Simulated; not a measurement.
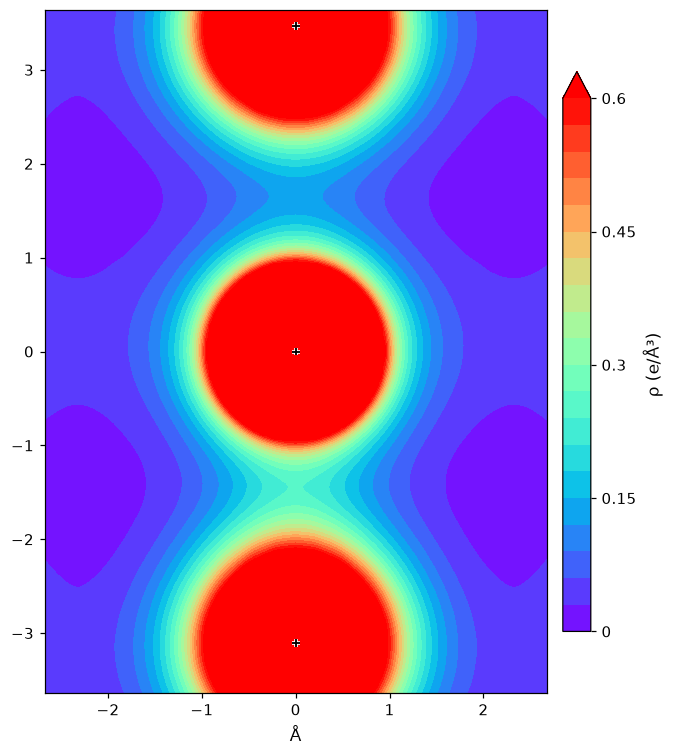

The valence electron density on a plane through atoms (crosses mark nuclei in the plane).

Theory: DFT PBE, scalar-relativistic, plane waves, PAW.

Candidates:
A. SnTe, a = 4.65 Å, b = 4.65 Å, c = 6.57 Å, α = 90.00°, β = 90.00°, γ = 90.00°. Space group I4mm; changed on purpose from its base cell (mode 1 frozen in at -0.092 Å, equal normal strain along x, y and z +0.0250); computed pressure about −2 GPa in this cell.
B. SrAlSi, a = 3.97 Å, b = 3.97 Å, c = 4.98 Å, α = 90.00°, β = 90.00°, γ = 120.00°. Space group P-6m2; a cell that goes back to a database of computed crystals (as listed there, or changed since), not necessarily the ambient phase; computed pressure about 10 GPa in this cell; computed without spin polarisation.

Which system is this?

Answer. Candidate A: SnTe on the (100) plane of the conventional cell, which holds Sn and Te. Sn–Te (3.10 Å): ρ at the midpoint is about 0.25 e/Å³. Sn–Te (3.47 Å): ρ is about 0.13 e/Å³ halfway.

Time and hardware: of two timed runs behind this (PBE single point; inputs of 2 to 3 atoms), the shorter took 12 s of wall time and the longer 21 s, on one thread of Arm Neoverse V1. The hosts were shared, so the times are rough. The program was a development build.
